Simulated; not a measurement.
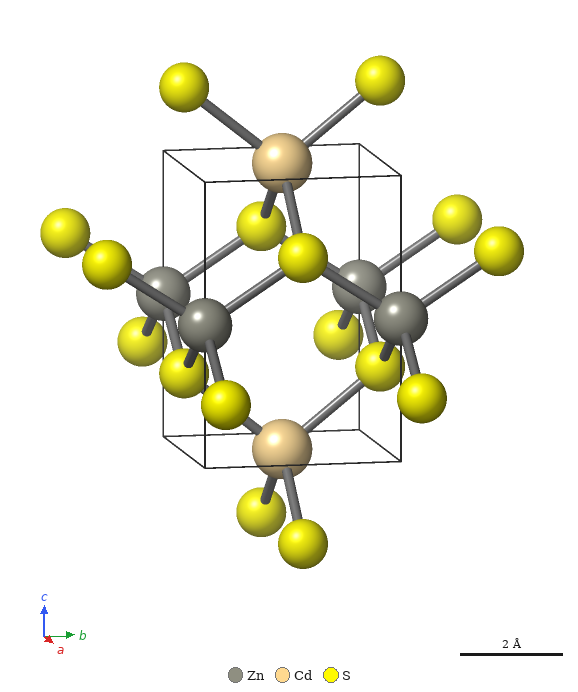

The starting point is a symmetric starting cell of ZnCdS$_{2}$. The picture is a ball-and-stick view of the cell of the calculation, seen slightly off an axis.

Method: DFT LDA, scalar-relativistic, plane waves, PAW. (plane-wave cutoff 420 eV; k-point mesh 8 × 8 × 6; occupations gaussian; smearing width 0.02 eV; no spin polarisation)

Now this is done to it. The cell is strained by +2.8 % along c and +5.8 % across it (volume +14.9 %) and the S atoms are displaced by 0.22 Å relative to the cell. No relaxation follows. The starting cell wasn't computed here and needn't be at equilibrium, so pressure and forces aren't due to the change alone.

**What does the calculation give for the changed structure?**

Near-neighbour distances before and after: Cd–S 2.531 → 2.787 Å, S–Zn 2.355 → 2.361 Å. The space group stays P-4m2 (No. 115). The pressure is −8.8 GPa (not all of it need come from the change, since the unchanged cell can be under pressure at this level too). The principal stresses (compression positive) are −9.6 GPa along c and −8.4 GPa across it. The largest forces, 1.5 eV/Å, act on 2 S atoms of the calculation's cell. The forces point straight back along the displacements (cosine −1.00).

Drawn alike, the variant:

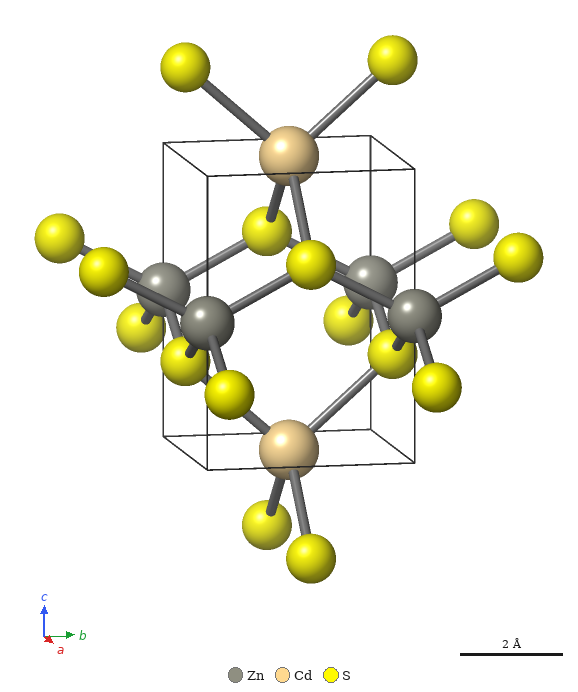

The LDA single point behind this (4 atoms in its input) took 16 s (wall time) on one thread (processor not recorded). The program was a development build.
